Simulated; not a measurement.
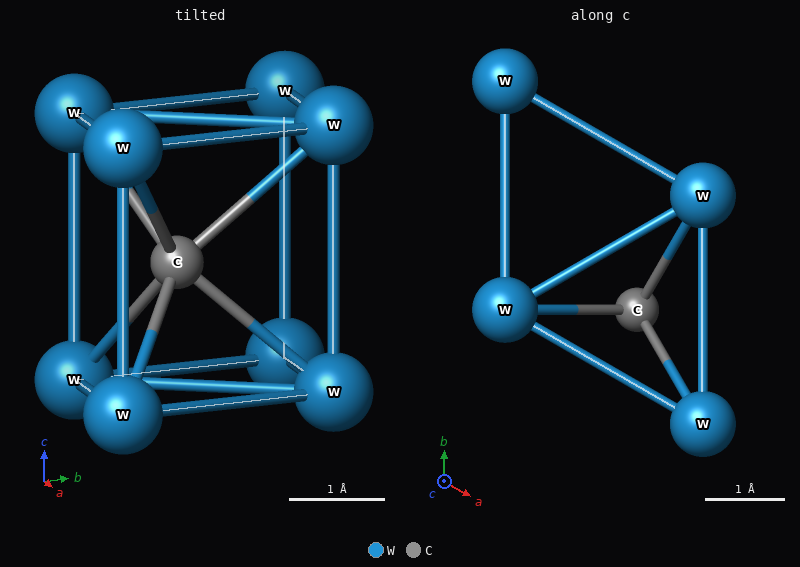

The figure gives a ball-and-stick picture of the atoms, viewed slightly off an axis and along the c axis. One conventional unit cell is framed, with atoms on its boundary repeated.

Cell parameters: a = 2.901 Å, b = 2.901 Å, c = 2.829 Å, α = 90.00°, β = 90.00°, γ = 120.00°.

**What is the chemical formula?**

WC. The cell holds 1 W, 1 C, counting shared atoms by their share.

**Which space group does it belong to?**

P-6m2 (No. 187), with W on 1a and C on 1f.

**Structure type?**

Tungsten carbide (WC) type.

**How many neighbours does C have, and of what kind?**

Each C has six W in a trigonal prismatic arrangement at about 2.2 Å.

**Describe the connectivity.**

The bonds build a three-dimensional framework.

The structure was taken from a measured structure from the Crystallography Open Database. Earlier steps of the study, as a rule a relaxation of our own, may have changed the cell and positions, so they can lie some per cent off the listed ones. The program was used for an electronic-structure calculation on it.

At this level of theory the run's own cell isn't at rest (compressed, at 9 GPa), so its distances can differ from those at equilibrium, the more so the softer the solid.

Time and hardware: the PBE single point behind this (2 atoms in its input) took 4.3 s (wall time) on one thread of AMD EPYC (Zen 3), with a peak memory of 0.28 GiB. Command: `dft run input.yaml --threads 1 --pin off --max-ram 2560MiB --backend cpu --events-out ev --progress --plain --runs-dir out`. The host was shared, and the program was a development build.
